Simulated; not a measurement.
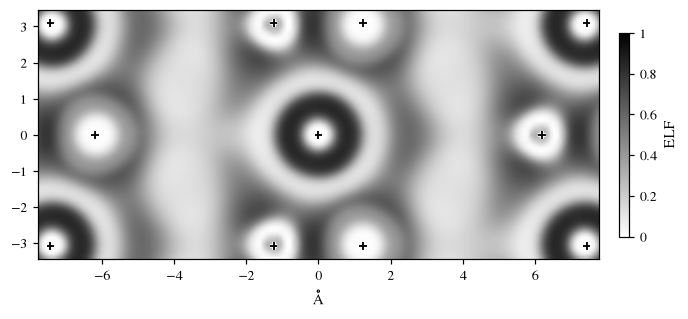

The electron localisation function on a plane through atoms (crosses mark nuclei in the plane).

Computed with an electronic-structure code, DFT PBE, spin-orbit coupling, plane waves, PAW.

Candidates:
A. LaAlGe, a = 4.37 Å, b = 4.37 Å, c = 14.86 Å, α = 90.00°, β = 90.00°, γ = 90.00°. Space group I4₁md; started from the LaAlGe prototype.
B. La₂O₃, a = 6.37 Å, b = 6.37 Å, c = 3.29 Å, α = 90.00°, β = 90.00°, γ = 120.00°. Space group P6/mmm; started from the La2O3 prototype.

Q: Which candidate gave the map?

A: Candidate A: LaAlGe on the (110) plane of the conventional cell, which holds La, Al and Ge. Al–Ge (2.48 Å): the ELF peaks at about 0.80 between the atoms. La–Al (3.33 Å): the ELF peaks at about 0.50 in the valence shell of Al, 1.1 Å from its nucleus, and drops to about 0.10 between the two atoms: no shared electron pair shows on this line.

Run times: of two timed runs behind this (inputs of 5 to 6 atoms), the shorter took 26 s of wall time and the longer 7.1 min, on 4 threads of AMD EPYC 7R13 (Zen 3) or Intel Xeon Platinum 8259CL (Skylake/Cascade Lake). The hosts were shared, and the program was a development build.
